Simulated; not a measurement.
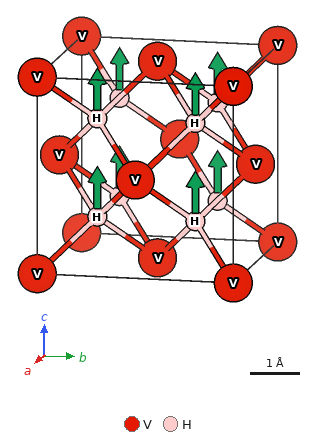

The lowest optical mode of solid VH₂, space group Fm-3m (No. 225), at the zone centre. Displacements are drawn as green arrows; their common scale and sign are arbitrary. The picture is a ball-and-stick view of the conventional cell (4 times the calculation's cell), seen slightly off an axis. Lengths and directions refer to the drawn axes.

These are results of DFT LDA, scalar-relativistic, plane waves, PAW, not measurements.

Input
```yaml
crystal:
  lattice:
    - [0.0, 2.068703113, 2.068703113]
    - [2.068703113, 0.0, 2.068703113]
    - [2.068703113, 2.068703113, 0.0]
  atoms:
    - { symbol: V, position: [0.0, 0.0, 0.0] }
    - { symbol: H, position: [0.25, 0.25, 0.25] }
    - { symbol: H, position: [0.75, 0.75, 0.75] }
basis:
  ecutwfc: 420
kpoints:
  mp_grid: { grid: [18, 18, 18] }
hamiltonian:
  xc: lda
scf:
  occupations: { method: fermi_dirac, width: 0.15 }
output:
  eigenvalues: true
phonons:
  method: dfpt
  eigenvectors: true
```

Run as
```bash
dft run input.yaml --threads 1 --pin off --max-ram 3072MiB --backend cpu --events-out ev --progress --plain --runs-dir out
```

The frequencies depend somewhat on the k-mesh and the smearing.

**Is the structure stable against all modes at this point?**

Yes: this softest mode has a real frequency, and so have all others here. That speaks for this wave vector alone: the rest of the zone isn't judged here. This is the T₁u mode (triply degenerate; one member of the set is drawn) at 1230 cm⁻¹, the lowest optical level, infrared-active by symmetry. The V atoms hardly move; the H sublattice moves as a whole against them, along c; the kinetic energy is shared as H 96 %, V 4 %. In this calculation the crystal has no gap, so free carriers would screen its infrared response.

A run of the LDA phonon calculation behind this took 31 s of wall time on one thread of Arm Neoverse V1, with a peak memory of 0.59 GiB. The host was shared, so the time is rough. The program was a development build.
